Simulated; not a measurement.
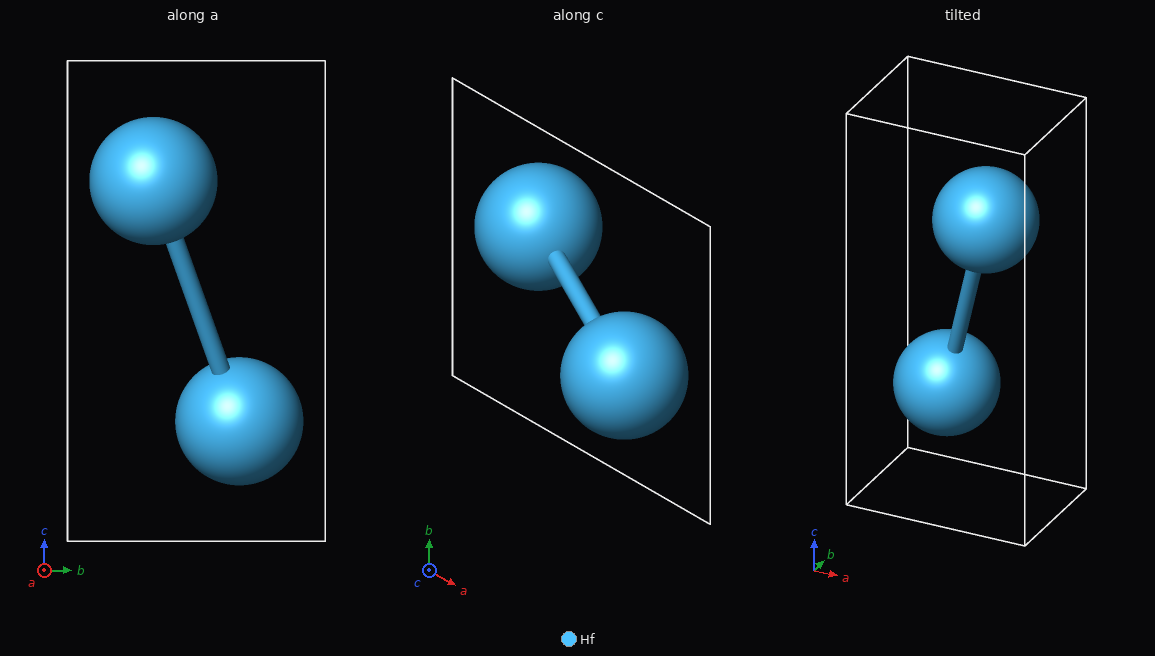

Crystal structure, ball-and-stick style, seen along the a axis, along the c axis and slightly off an axis. The parallelepiped is the conventional unit cell.

Lattice parameters: a = 3.13 Å, b = 3.13 Å, c = 5.06 Å, α = 90.00°, β = 90.00°, γ = 120.00°.

### How many atoms does the cell contain?

2 (hafnium), counting shared atoms by their share.

### Determine the space group.

P6_3/mmc (No. 194), with Hf on 2c.

### Identify the structure type.

Hexagonal close-packed (Mg type).

### What kind of network do the bonds form?

The bonds build a three-dimensional framework.

Provenance: a structure as deposited in the Crystallography Open Database. The cell was then strained or its atoms displaced on purpose. It went into a calculation with the program.

A run of the calculation behind this (2 atoms in its input) took 5.9 s (wall time) on one thread of Intel Xeon Platinum 8488C (Sapphire Rapids), with a peak memory of 0.47 GiB. The host was shared with other jobs. The program was a development build.
